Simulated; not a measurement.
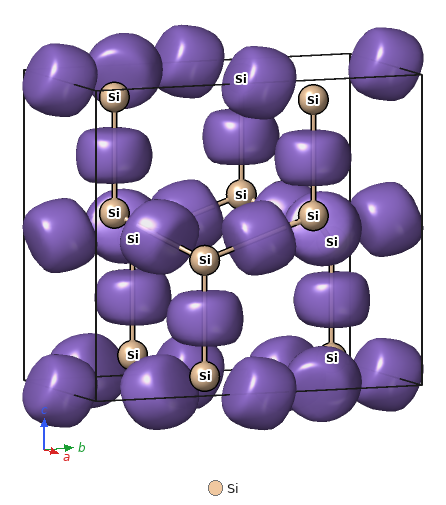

Si. Isosurface of the electron localisation function at 0.75 (purple), seen slightly off an axis. Only the valence region is drawn (cores and ρ < 0.01 e/Å³ removed). Sticks mark near contacts.

Space group Cmcm; a structure from a database of computed crystals, not necessarily the ambient phase; changed on purpose from its base cell (strain +0.0750 x Voigt [0, 1, 0, 0, 0, 0], atoms carried along); not relaxed (largest force 0.4 eV/Å); computed pressure about −5 GPa in this cell.

Theory: DFT r2SCAN, scalar-relativistic, plane waves, PAW.

In a PAW calculation such maps are meaningful between the atoms, not at the nuclei.

**What do the ELF domains correspond to?**

At this value the surface marks out 16 regions between bonded Si–Si atoms (shared pairs), counted in one cell of 8 atoms. Regions shared between cells count once.

Values along some short contacts:
Si–Si (2.37 Å): the ELF peaks at about 0.95 between the atoms: a covalent bond. Si–Si (2.51 Å): the ELF peaks at about 0.95 between the atoms (a covalent bond).

Time and hardware: the r2SCAN single point behind this (4 atoms in its input) took 33 s of wall time on one thread of Arm Neoverse V2, with a peak memory of 0.64 GiB. The host was shared with other jobs. The program was a development build.
